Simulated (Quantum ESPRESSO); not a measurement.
Single-point calculation, with input and output: Al₂O₃ (part 3 of 3)

The same run, continued: Al₂O₃ (C2/c, 10 atoms in the cell); Kohn-Sham DFT of a periodic cell, PBE, SSSP 1.3 efficiency PBE, no spin polarisation (Quantum ESPRESSO 7.5); cutoff 748.31 eV, 6×6×6 k-mesh, fermi-dirac of 0.05 eV. The structure derives from a Materials Project entry.

Geometry of the input (Å; fractional positions):
```
4.4335  -2.8699  0.0000
4.4335  2.8699  0.0000
-2.1886  0.0000  4.6579
Al 0.7420  0.9273  0.4190
Al 0.2580  0.0727  0.5810
Al 0.9273  0.7420  0.9190
Al 0.0727  0.2580  0.0810
O  0.3927  0.1806  0.3550
O  0.9574  0.0426  0.2500
O  0.8194  0.6073  0.1450
O  0.6073  0.8194  0.6450
O  0.0426  0.9574  0.7500
O  0.1806  0.3927  0.8550
```

Log, continued
```
   -14.4273 -13.8319 -13.5276 -13.1377 -12.7366 -12.5318  -1.9937  -1.6188
    -1.3960  -0.6506  -0.5089  -0.1845   0.3396   0.7904   1.0695   1.2073
     1.7796   2.0173   2.1599   2.4314   2.6521   3.0991   3.1731   3.2662
    10.6842  11.9054  12.0771  12.2774  12.6987  13.7144  14.3300  14.7277
    15.1610

          k =-0.0993-0.4601-0.6136 (  5499 PWs)   bands (ev):

   -14.2064 -14.0882 -13.4411 -13.2068 -12.6948 -12.5887  -1.7993  -1.6062
    -1.0207  -0.9968  -0.2581  -0.0404   0.2016   0.4843   0.9144   1.0091
     1.7986   2.0266   2.1927   2.4260   2.7317   3.0204   3.1961   3.2795
    11.2197  11.5793  11.8529  12.2002  13.1928  13.7459  14.2298  14.8285
    15.0022

          k =-0.0993-0.4601-0.4246 (  5515 PWs)   bands (ev):

   -14.4175 -13.8829 -13.4155 -13.2417 -12.6751 -12.5595  -1.9661  -1.6351
    -1.4703  -0.6936  -0.5045   0.1427   0.3486   0.5260   1.0205   1.1896
     1.7772   2.0367   2.2495   2.5053   2.8036   2.8699   3.1804   3.2449
    10.8822  11.5120  11.9581  12.3315  12.9660  13.9036  14.2611  14.5996
    15.0107

          k =-0.0993-0.4601-0.2356 (  5518 PWs)   bands (ev):

   -14.6029 -13.7302 -13.4121 -13.2123 -12.6749 -12.4917  -2.3715  -1.9088
    -1.3291  -0.6893  -0.6363  -0.0746   0.4186   0.7111   1.4194   1.6346
     1.8367   2.0871   2.2207   2.5902   2.7098   2.8459   3.0663   3.2379
    10.3418  11.4179  12.2649  12.3293  12.9793  13.5522  14.1886  14.8781
    15.3541

          k = 0.0000-0.3067 0.0000 (  5493 PWs)   bands (ev):

   -14.7991 -13.4530 -13.4380 -13.2098 -12.7108 -12.4314  -2.7140  -2.1631
    -1.0482  -0.9219  -0.7780  -0.3776   0.7110   1.2478   1.3823   1.5605
     1.7371   2.2758   2.4231   2.5469   2.6937   2.8933   3.2521   3.4166
     9.1273  11.7303  12.6066  12.6634  13.1469  13.1676  13.9782  14.7592
    15.2550

          k = 0.0000-0.3067 0.1890 (  5507 PWs)   bands (ev):

   -14.7249 -13.6046 -13.3683 -13.2162 -12.7131 -12.4503  -2.5326  -2.1007
    -1.2957  -0.7895  -0.5764  -0.3031   0.6882   1.0691   1.1280   1.7623
     1.8490   1.8569   2.3537   2.6195   2.7275   2.9287   3.2377   3.3997
     9.4440  11.8400  12.3114  12.4750  12.9829  13.4585  14.1991  14.5691
    15.3173

          k = 0.0000-0.3067 0.3779 (  5512 PWs)   bands (ev):

   -14.5150 -13.8750 -13.3298 -13.2323 -12.6843 -12.5103  -2.2225  -1.9225
    -1.3604  -0.6127  -0.3555  -0.1184   0.4619   0.6379   1.0367   1.1495
     1.9054   2.1300   2.1784   2.5536   2.7942   3.0417   3.1654   3.3570
    10.1931  11.7387  11.9751  12.1447  12.9493  14.0834  14.1709  14.6654
    15.2015

          k = 0.0000-0.3067-0.5669 (  5494 PWs)   bands (ev):

   -14.2085 -14.2085 -13.2799 -13.2799 -12.6019 -12.6019  -2.0205  -2.0205
    -0.8129  -0.8129  -0.1242  -0.1242   0.2892   0.2892   0.9322   0.9322
     2.0422   2.0422   2.3687   2.3687   2.9355   2.9355   3.2544   3.2544
    11.0318  11.0318  11.9609  11.9609  13.4827  13.4827  14.7888  14.7889
    15.1558

          k = 0.3971-0.0000 0.1866 (  5514 PWs)   bands (ev):

   -14.6149 -13.7566 -13.4971 -12.9526 -12.7045 -12.5967  -2.3940  -1.7782
    -1.5090  -0.8969  -0.2671   0.3339   0.4591   0.5520   0.9578   1.1561
     1.9575   2.1211   2.3100   2.4975   2.5886   3.1206   3.2601   3.3930
     9.8809  11.9638  12.3579  12.8334  13.0486  13.1615  13.7800  14.5200
    15.0166

          k = 0.3971-0.0000 0.3755 (  5510 PWs)   bands (ev):

   -14.4571 -13.8364 -13.6696 -12.8988 -12.6673 -12.6269  -2.0418  -1.7959
    -1.6711  -0.7214  -0.2651   0.0562   0.3594   0.7851   1.1110   1.1556
     1.7619   2.0489   2.1334   2.5731   2.6670   2.9399   3.2779   3.3440
    10.6033  11.8002  12.0258  12.5373  12.5503  13.7051  13.7572  14.5552
    15.2908

          k = 0.3971-0.0000 0.5645 (  5524 PWs)   bands (ev):

   -14.1992 -13.9643 -13.7935 -12.9352 -12.6907 -12.6285  -2.0318  -1.5890
    -1.2616  -0.6944  -0.5791  -0.0091   0.4210   0.9835   1.0512   1.4955
     1.5449   1.8858   1.9537   2.2857   2.7919   2.8267   3.0985   3.3064
    11.3992  11.5531  11.8768  12.3387  12.7649  13.4769  14.3336  14.4237
    15.4728

          k = 0.3971-0.0000-0.3804 (  5501 PWs)   bands (ev):

   -14.2747 -13.9165 -13.6144 -13.0946 -12.7352 -12.5984  -2.0448  -1.6377
    -1.0531  -0.7248  -0.2946  -0.2934   0.5649   1.0069   1.2587   1.3279
     1.6547   1.6593   2.0493   2.0956   2.7143   2.8216   2.9736   3.3008
    10.6129  11.9115  12.4823  12.4824  13.2337  13.5536  14.0795  14.6618
    15.1893

          k = 0.3971-0.0000-0.1914 (  5506 PWs)   bands (ev):

   -14.5158 -13.6787 -13.3419 -13.3358 -12.7439 -12.5847  -1.9901  -1.9518
    -1.1397  -0.8003  -0.7200   0.3810   0.7097   1.0357   1.2426   1.2536
     1.4101   1.9030   2.0850   2.3491   2.6352   2.6801   3.0540   3.3646
     9.9790  12.0682  12.6913  12.7963  13.5241  13.7800  14.1161  14.5099
    14.5291

          k = 0.3971-0.0000-0.0024 (  5509 PWs)   bands (ev):

   -14.6364 -13.5767 -13.5144 -13.0987 -12.7317 -12.5869  -2.3528  -1.8634
    -1.2231  -0.9299  -0.6070   0.3994   0.6166   0.8254   1.0445   1.2075
     1.8199   2.1321   2.1923   2.3978   2.5949   2.9178   3.1581   3.4157
     9.6764  12.3795  12.4072  12.7759  13.2552  13.7186  13.9892  14.3033
    14.6578

          k =-0.0993-0.7668-0.0466 (  5517 PWs)   bands (ev):

   -14.5003 -13.8999 -13.4983 -12.9556 -12.6918 -12.6021  -2.2999  -1.6934
    -1.4108  -0.7403  -0.3809   0.0251   0.1102   0.8946   1.1036   1.3138
     1.8428   2.1349   2.2988   2.4170   2.5880   3.0740   3.1735   3.2602
    10.5752  11.5406  12.0329  12.7626  13.0843  13.5636  13.9472  14.5415
    14.7990

          k =-0.0993-0.7668 0.1423 (  5507 PWs)   bands (ev):

   -14.3892 -13.9115 -13.6330 -12.9369 -12.6947 -12.6138  -2.0396  -1.7521
    -1.3621  -0.6675  -0.5053  -0.0530   0.1303   1.0195   1.1765   1.3269
     1.7553   2.0023   2.1291   2.4511   2.6360   2.8760   3.1399   3.3327
    11.1773  11.4205  11.9492  12.4757  12.8956  13.5769  14.1299  14.5856
    14.9332

          k =-0.0993-0.7668 0.3313 (  5506 PWs)   bands (ev):

   -14.2196 -13.9015 -13.7568 -13.0184 -12.7128 -12.6256  -1.9073  -1.3752
    -1.1462  -0.9858  -0.6670   0.1237   0.2726   0.9118   1.2278   1.4800
     1.6604   1.7992   1.9293   2.1889   2.6723   2.8743   3.0761   3.2524
    11.4864  11.6292  12.0921  12.2924  12.9674  13.5038  14.2165  14.7339
    15.0302

          k =-0.0993-0.7668-0.6136 (  5490 PWs)   bands (ev):

   -14.1892 -13.9969 -13.5094 -13.2236 -12.7121 -12.6285  -1.7802  -1.4792
    -1.1442  -0.9211  -0.3241  -0.1979   0.5957   0.8228   1.2640   1.3114
     1.5596   1.7601   1.9890   2.0539   2.7176   2.9285   2.9639   3.1728
    11.0111  11.7070  12.4679  12.5895  13.3830  13.7873  13.9538  14.5548
    14.9494

          k =-0.0993-0.7668-0.4246 (  5508 PWs)   bands (ev):

   -14.4011 -13.7840 -13.4777 -13.2381 -12.7126 -12.6158  -1.9081  -1.6408
    -1.0614  -0.9314  -0.7918   0.3974   0.6996   0.8426   0.8566   1.5044
     1.6055   1.7125   2.1268   2.2514   2.6430   2.8153   3.0143   3.2572
    10.5411  12.0025  12.5880  12.6274  13.1816  13.8589  14.0830  14.5491
    14.6942

          k =-0.0993-0.7668-0.2356 (  5522 PWs)   bands (ev):

   -14.5107 -13.7694 -13.5359 -13.0479 -12.7063 -12.6031  -2.2453  -1.6262
    -1.2812  -0.8179  -0.6574   0.2167   0.3748   0.7870   1.2194   1.3324
     1.8539   1.9119   2.2880   2.3403   2.5774   2.9110   3.1241   3.2934
    10.3594  11.9755  12.2987  12.7548  12.9868  13.5920  14.1285  14.5286
    14.6713

          k =-0.0000-0.6134-0.0000 (  5523 PWs)   bands (ev):

   -14.5420 -13.8438 -13.4842 -13.0535 -12.6902 -12.5182  -2.4143  -1.5713
    -1.5305  -0.6601  -0.3861  -0.3282   0.0612   1.0447   1.4036   1.5826
     1.7747   2.3472   2.3557   2.3921   2.4965   2.9329   3.0897   3.1136
    10.7147  11.5449  11.6348  12.7310  12.8953  13.5005  14.5561  14.6811
    15.1643

          k =-0.0000-0.6134 0.1890 (  5510 PWs)   bands (ev):

   -14.4898 -13.8071 -13.5491 -13.0790 -12.6994 -12.5388  -2.2436  -1.5733
    -1.4395  -0.6498  -0.5721  -0.1615   0.1112   0.9615   1.3779   1.5668
     1.7680   2.0817   2.2618   2.3726   2.5636   2.9556   3.0330   3.2048
    10.8715  11.5087  11.9515  12.6222  12.8502  13.4126  14.4229  14.7052
    15.1022

          k =-0.0000-0.6134 0.3779 (  5513 PWs)   bands (ev):

   -14.3390 -13.8718 -13.5450 -13.1771 -12.6996 -12.5927  -1.8395  -1.5260
    -1.2140  -0.8517  -0.7103   0.1615   0.2417   0.7754   0.9967   1.4607
     1.8170   1.8451   2.1534   2.2157   2.7038   2.9560   3.0402   3.2312
    11.1716  11.6761  12.2241  12.4024  12.7606  13.7286  14.3844  14.4351
    14.9562

          k =-0.0000-0.6134-0.5669 (  5490 PWs)   bands (ev):

   -14.1124 -14.1124 -13.3583 -13.3583 -12.6572 -12.6572  -1.5007  -1.5007
    -1.1528  -1.1528  -0.2197  -0.2197   0.5093   0.5093   1.0710   1.0710
     1.8658   1.8658   2.1255   2.1255   2.8441   2.8441   3.1475   3.1475
    11.5085  11.5085  12.2219  12.2219  13.4821  13.4821  14.4154  14.4154
    14.9171

          k =-0.5956 0.0000-0.2799 (  5532 PWs)   bands (ev):

   -14.4102 -14.0036 -13.5127 -12.8416 -12.7097 -12.6898  -2.1873  -1.7259
    -1.2494  -0.5962  -0.5580  -0.0707   0.1843   0.9124   1.0483   1.2149
     1.7587   2.1412   2.1640   2.3461   2.5928   3.0986   3.2777   3.3220
    10.9955  11.0851  12.2742  13.1257  13.3330  13.3872  13.3893  14.5200
    14.5210

          k =-0.5956 0.0000-0.0909 (  5516 PWs)   bands (ev):

   -14.3855 -13.9070 -13.6117 -12.9081 -12.6945 -12.6865  -2.1048  -1.5726
    -1.2475  -0.8233  -0.5889   0.0398   0.3254   1.0035   1.1013   1.2468
     1.7557   1.8790   2.1531   2.3240   2.6481   2.8848   3.2285   3.2927
    10.8194  11.6456  12.3286  12.7039  13.1779  13.4406  13.8906  14.4854
    14.7103

          k =-0.5956 0.0000 0.0981 (  5505 PWs)   bands (ev):

   -14.2846 -13.8421 -13.6674 -13.0944 -12.6789 -12.6776  -1.9180  -1.3091
    -1.1211  -1.0858  -0.7418   0.4327   0.4449   0.8768   1.1069   1.4565
     1.6933   1.7638   1.8045   2.2510   2.6577   2.7544   3.0971   3.1471
    10.9410  11.8470  12.3842  12.6134  13.3014  13.7711  14.0037  14.7402
    14.8560

          k =-0.5956 0.0000-0.8468 (  5500 PWs)   bands (ev):

   -14.0924 -14.0924 -13.3694 -13.3694 -12.6737 -12.6737  -1.6469  -1.6469
    -1.0141  -1.0141  -0.2322  -0.2322   0.7937   0.7937   1.3325   1.3325
     1.7292   1.7292   1.8395   1.8395   2.8185   2.8185   2.9813   2.9813
    11.2897  11.2897  12.6588  12.6588  13.7473  13.7474  14.3120  14.3121
    15.0450

     the Fermi energy is     6.2254 ev

!    total energy              =    -409.26697729 Ry
     total all-electron energy =     -2846.919458 Ry
     estimated scf accuracy    <          3.8E-10 Ry
     smearing contrib. (-TS)   =       0.00000000 Ry
     internal energy E=F+TS    =    -409.26697729 Ry

     The total energy is F=E-TS. E is the sum of the following terms:
     one-electron contribution =     -93.57028056 Ry
     hartree contribution      =      75.88506690 Ry
     xc contribution           =     -56.20428867 Ry
     ewald contribution        =    -139.69767342 Ry
     one-center paw contrib.   =    -195.67980155 Ry

     convergence has been achieved in  11 iterations

     Forces acting on atoms (cartesian axes, Ry/au):

     atom    1 type  1   force =     0.00170159   -0.00183413    0.00129896
     atom    2 type  1   force =    -0.00170159    0.00183413   -0.00129896
     atom    3 type  1   force =     0.00170159    0.00183413    0.00129896
     atom    4 type  1   force =    -0.00170159   -0.00183413   -0.00129896
     atom    5 type  2   force =     0.00219513   -0.00057741   -0.00024295
     atom    6 type  2   force =     0.00000000    0.00026153    0.00000000
     atom    7 type  2   force =    -0.00219513   -0.00057741    0.00024295
     atom    8 type  2   force =    -0.00219513    0.00057741    0.00024295
     atom    9 type  2   force =    -0.00000000   -0.00026153   -0.00000000
     atom   10 type  2   force =     0.00219513    0.00057741   -0.00024295

     Total force =     0.007264     Total SCF correction =     0.000038

     Computing stress (Cartesian axis) and pressure

          total   stress  (Ry/bohr**3)                   (kbar)     P=       11.29
   0.00004804  -0.00000000   0.00001207            7.07       -0.00        1.77
  -0.00000000   0.00009068  -0.00000000           -0.00       13.34       -0.00
   0.00001207  -0.00000000   0.00009150            1.77       -0.00       13.46

=------------------------------------------------------------------------------=
   JOB DONE.
=------------------------------------------------------------------------------=
```

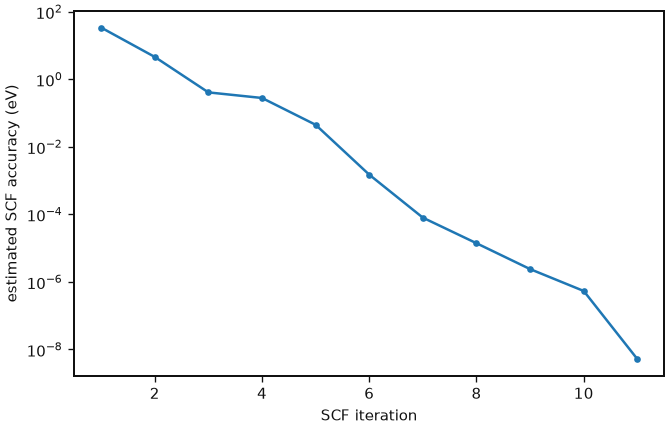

Figure 1. Convergence of the self-consistent field: estimated SCF accuracy against the iteration. The field takes 11 iterations in all.

Cost: the PBE single point behind this (10 atoms in its input) took 2.7 min on 2 MPI ranks of Arm Neoverse V1. Command: `OMP_NUM_THREADS=1 mpirun -n 2 pw.x -nk 2 -in pw.in > pw.out`. The host was shared with other jobs, which can slow a run.
